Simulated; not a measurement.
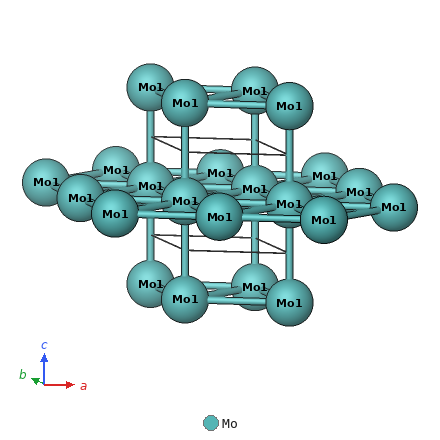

The system is Mo (P6/mmm, No. 191; 1 atom in the cell); the picture shows the reference structure. The cell is strained homogeneously, by one strain along x and y and another along z, with fractional coordinates fixed (x along [1 0 0], z along [0 0 1] of the conventional cell). Coordinates scanned: (1) strain along x and y; (2) strain along z. The scan uses a 5 × 5 grid. All energies are given in meV/atom relative to the unstrained cell. The reference cell is the one listed in the database, not relaxed at this level. Level of theory: DFT PBEsol, scalar-relativistic, plane waves, PAW. Settings: cutoff 420 eV, k-mesh 18×18×18, gaussian smearing 0.15 eV, no spin polarisation.

Its coordinates:

```xyz
1
Lattice="2.7355 0.0000 0.0000 -1.3678 2.3690 0.0000 0.0000 0.0000 2.5552" Properties=species:S:1:pos:R:3 pbc="T T T"
Mo    0.0000    0.0000    1.2776
```

Range: strain along x and y from −3.0 to 3.0 %; strain along z from −3.0 to 3.0 %.

### What landscape does the calculation give?

The lowest grid point is at strain along x and y = 0.0 %, strain along z = −1.5 %, −9 meV/atom from the unstrained cell. It is the only kind of minimum in the scanned range. The highest grid point, strain along x and y = 3.0 %, strain along z = 3.0 %, lies 125 meV/atom above the lowest.

```csv
"strain along z ↓, strain along x and y →",−3.0,−1.5,0.0,1.5,3.0
3.0,74,44,44,69,116
1.5,56,22,18,39,82
0.0,48,9,0,16,54
−1.5,50,6,−9,2,35
−3.0,64,13,−7,−2,24
```

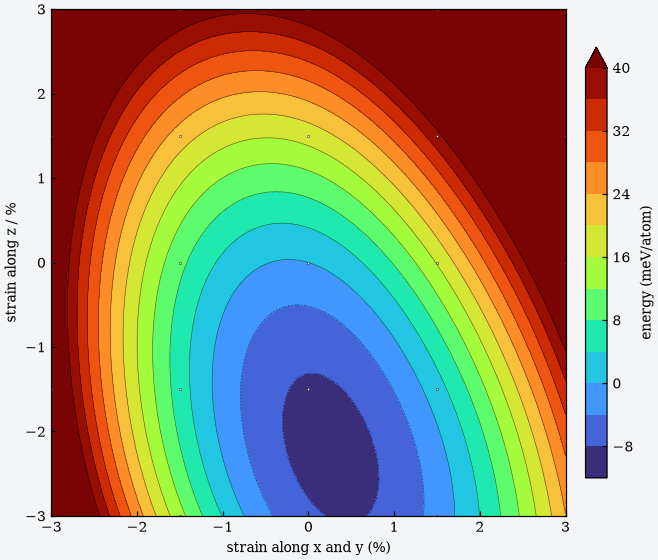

In the figure: filled contours, dots at the grid points, one colour for all values above the top of the scale. Between grid points the surface is interpolated.
